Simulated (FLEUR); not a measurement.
**Energy of CdBr2 along an even scaling of the cell**

System: CdBr2 (R-3m, 3 atoms in the cell).
Method: Kohn-Sham DFT of a periodic cell, PBE, all-electron, no spin polarisation (FLEUR MaX-R8.1 (patched build s14)).

The 7 runs differ only in the geometry, by an even scaling of the cell at fixed fractional positions. The structure derives from an entry of the Crystallography Open Database.

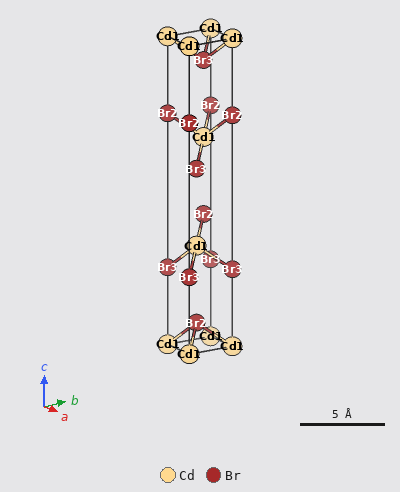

Figure 1. The structure of run 4 (ball-and-stick view of the cell 3 times as large as that of the calculation, set on its symmetry axes, seen slightly off an axis; atoms are numbered from 1 in the order of the input).

**Input of run 4**
```
<?xml version="1.0" encoding="UTF-8" standalone="no"?>
<fleurInput fleurInputVersion="0.39">
   <comment>
      CdBr2                                                                                               
   </comment>
   <calculationSetup>
      <cutoffs Kmax="3.86" Gmax="12.0" GmaxXC="12.0" numbands="0"/>
      <scfLoop itmax="60" minDistance="0.00001" maxIterBroyd="15" imix="Anderson" alpha="0.05" precondParam="0.0" spinf="2.0"/>
      <coreElectrons ctail="T" frcor="F" kcrel="0" coretail_lmax="0"/>
      <xcFunctional name="pbe" relativisticCorrections="F"/>
      <magnetism jspins="1"/>
      <soc l_soc="F" theta="0.0" phi="0.0" spav="F"/>
      <expertModes spex="0" secvar="F"/>
      <geometryOptimization l_f="T" forcealpha="1.0" forcemix="BFGS" epsdisp="0.0005" epsforce="0.0002"/>
      <ldaU l_linMix="F" mixParam="0.05" spinf="1.0"/>
   </calculationSetup>
   <cell>
      <bzIntegration valenceElectrons="54.0" mode="hist" fermiSmearingEnergy="0.00183747">
         <kPointListSelection listName="default-1"/>
         <!-- k-points included here -->
         <xi:include xmlns:xi="http://www.w3.org/2001/XInclude" href="kpts.xml"> </xi:include>
      </bzIntegration>
      <!-- symmetry operations included here -->
      <xi:include xmlns:xi="http://www.w3.org/2001/XInclude" href="sym.xml"> </xi:include>
      <bulkLattice scale="1.0">
         <bravaisMatrix>
            <row-1>    3.7322090960850001     2.1547919262030826    11.7603955820310091</row-1>
            <row-2>   -3.7322090960850001     2.1547919262030826    11.7603955820310091</row-2>
            <row-3>    0.0000000000000000    -4.3095838525951375    11.7603955820310091</row-3>
         </bravaisMatrix>
      </bulkLattice>
   </cell>
   <atomSpecies>
      <species name="Cadmium (Cd)" element="Cd" atomicNumber="48">
         <mtSphere radius="2.53" gridPoints="863" logIncrement="0.015"/>
         <atomicCutoffs lmax="10" lnonsphr="8"/>
         <electronConfig flipSpins="F">
            <coreConfig>(1s1/2) (2s1/2) (2p1/2) (2p3/2) (3s1/2) (3p1/2) (3p3/2) (3d3/2) (3d5/2)</coreConfig>
            <valenceConfig>(4s1/2) (4p1/2) (4p3/2) (5s1/2) (4d3/2) (4d5/2)</valenceConfig>
         </electronConfig>
         <energyParameters s="5" p="5" d="4" f="4"/>
         <lo type="SCLO" l="0" n="4" eDeriv="0"/>
         <lo type="SCLO" l="1" n="4" eDeriv="0"/>
         <lo type="SCLO" l="1" n="4" eDeriv="1"/>
         <lo type="SCLO" l="2" n="4" eDeriv="2"/>
         <lo type="SCLO" l="3" n="4" eDeriv="2"/>
      </species>
      <species name="Bromine (Br)" element="Br" atomicNumber="35">
         <mtSphere radius="2.15" gridPoints="735" logIncrement="0.017"/>
         <atomicCutoffs lmax="9" lnonsphr="7"/>
         <electronConfig flipSpins="F">
            <coreConfig>(1s1/2) (2s1/2) (2p1/2) (2p3/2) (3s1/2) (3p1/2) (3p3/2)</coreConfig>
            <valenceConfig>(3d3/2) (3d5/2) (4s1/2) (4p1/2) (4p3/2)</valenceConfig>
            <stateOccupation state="(4p1/2)" spinUp="0.833333" spinDown="0.833333"/>
            <stateOccupation state="(4p3/2)" spinUp="1.666667" spinDown="1.666667"/>
         </electronConfig>
         <energyParameters s="4" p="4" d="4" f="4"/>
         <lo type="SCLO" l="2" n="3" eDeriv="0"/>
         <lo type="SCLO" l="2" n="3" eDeriv="1"/>
         <lo type="SCLO" l="0" n="4" eDeriv="2"/>
         <lo type="SCLO" l="1" n="4" eDeriv="2"/>
         <lo type="SCLO" l="3" n="4" eDeriv="2"/>
      </species>
   </atomSpecies>
   <atomGroups>
      <atomGroup species="Cadmium (Cd)">
         <relPos label="                   1">.0000000000 .0000000000 .0000000000</relPos>
         <force calculate="T" relaxXYZ="TTT"/>
      </atomGroup>
      <atomGroup species="Bromine (Br)">
         <relPos label="                   2">-1.000/4.000 -1.000/4.000 -1.000/4.000</relPos>
         <relPos label="                   3">1.000/4.000 1.000/4.000 1.000/4.000</relPos>
         <force calculate="T" relaxXYZ="TTT"/>
      </atomGroup>
   </atomGroups>
   <output dos="F" band="F" slice="F">
      <checks vchk="F" cdinf="F"/>
      <bandDOS minEnergy="-.5*Htr" maxEnergy="0.5*Htr" sigma="0.015" storeEVData="T"/>
      <vacuumDOS vacdos="F" integ="F" star="F" nstars="0" locx1="0.0" locy1="0.0" locx2="0.0" locy2="0.0" nstm="0" tworkf="0.0"/>
      <unfoldingBand unfoldBand="F" supercellX="1" supercellY="1" supercellZ="1"/>
      <plotting iplot="0" polar="F">
         <plot TwoD="T" vec1="  1.0  0.0  0.0" vec2="  0.0  1.0  0.0" vec3="  0.0  0.0  1.0" zero="  0.0  0.0  0.0" file="plot"/>
      </plotting>
      <chargeDensitySlicing numkpt="0" minEigenval="0.0" maxEigenval="0.0" nnne="0" pallst="F"/>
      <specialOutput eonly="F"/>
      <magneticCircularDichroism mcd="F" energyLo="-10.0" energyUp="0.0"/>
   </output>
  <!-- We include the file relax.xml here to enable relaxations (see documentation) -->
  <xi:include xmlns:xi="http://www.w3.org/2001/XInclude" href="relax.xml"> <xi:fallback/> </xi:include>
</fleurInput>
```

Command:
```bash
inpgen -f crystal.txt -profile fastHighL; fleur
```

Run 6 has the same physical settings and fractional positions; its lattice vectors (Å) are:
```
   2.000990    1.155272    6.305229
  -2.000990    1.155272    6.305229
   0.000000   -2.310544    6.305229
```

**Results, with one run withheld**

```csv
run,volume per atom (Å³),"free energy per atom, from the lowest run given (meV)",gap on the mesh (eV)
1,26.348,74.92,3.09
2,26.909,52.26,3.02
3,27.470,34.34,2.95
4,28.030,20.52,2.88
5,28.591,10.57,2.82
6,29.151,?,?
7,29.712,0.00,2.70
```

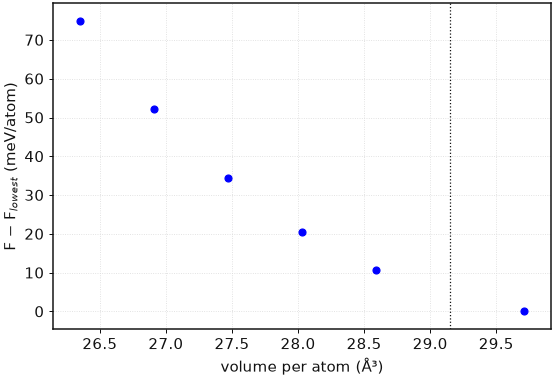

Figure 2. Free energy per atom of the runs given; the dotted line marks run 6.

Fit the runs given and predict run 6.

A cubic polynomial in V^(−2/3) (the Birch–Murnaghan form), fitted to the 6 runs given, misses them by at most 0.06 meV per atom. With x = V^(−2/3) − 0.10895 Å⁻², it reads F = 25.57 + 9103.2 x + 8.0273e+05 x² + 4.8048e+06 x³ (meV per atom). At run 6 it gives 3.81 meV per atom, and the run itself gives 3.74. The fit has no minimum inside this range. The gap on the mesh goes, without turning, from 3.09 eV in run 1 to 2.70 eV in run 7; run 6 has 2.76 eV. These are gaps of this functional on this mesh, which can miss the band edges; they aren't the measured gap.

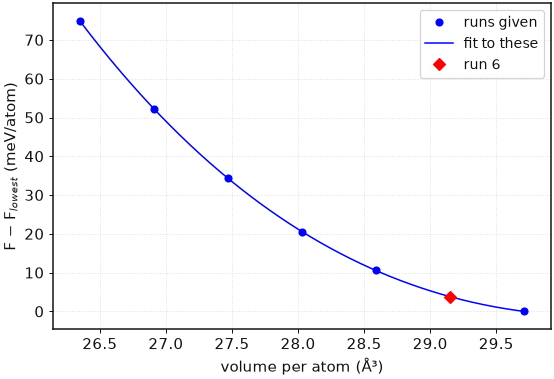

Figure 3. The fit and the withheld run.

**Output (run 6)**
```
Welcome to FLEUR        (www.flapw.de)
      MaX-Release 8.1          (www.max-centre.eu)

 ========== k-point set info ==========
 Selected k-point list: default-1
 k-point list type: mesh
 8 x 8 x 8
 Number of k points: 65

 ------------Calculation Setup---------------------------
 Number of OMP-threads    :            1
 Number of basis functions:          695
 Approximate size of matrices (H+S) per k-point:         0.007 GB
 --------------------------------------------------------

 Iteration:     1   Distance:       4.85293280 me/bohr^3

 Iteration:     2   Distance:       4.43566509 me/bohr^3

 Iteration:     3   Distance:       2.83450569 me/bohr^3

 Iteration:     4   Distance:       1.10090807 me/bohr^3

 Iteration:     5   Distance:       0.81481597 me/bohr^3

 Iteration:     6   Distance:       0.19848847 me/bohr^3

 Iteration:     7   Distance:       0.13370750 me/bohr^3

 Iteration:     8   Distance:       0.05253804 me/bohr^3

 Iteration:     9   Distance:       0.01733417 me/bohr^3

 Iteration:    10   Distance:       0.01094394 me/bohr^3

 Iteration:    11   Distance:       0.00256294 me/bohr^3

 Iteration:    12   Distance:       0.00037524 me/bohr^3

 Iteration:    13   Distance:       0.00033240 me/bohr^3

 Iteration:    14   Distance:       0.00004859 me/bohr^3

 Iteration:    15   Distance:       0.00002534 me/bohr^3

 Iteration:    16   Distance:       0.00002306 me/bohr^3

 Iteration:    17   Distance:       0.00001218 me/bohr^3

 Iteration:    18   Distance:       0.00000376 me/bohr^3

 ********************************************************************
 Run finished successfully
 Stop message:
   all done
 ********************************************************************
```

Wall-clock times with 3 atoms in the input: PBE equation of state (6 runs), 2.1 to 3.1 min each; PBE single point, 3.8 min. They ran on one thread of Intel Xeon Platinum 8375C (Ice Lake). The times give a sense of scale, and aren't a controlled comparison. The hosts were shared with other jobs, which can slow a run.
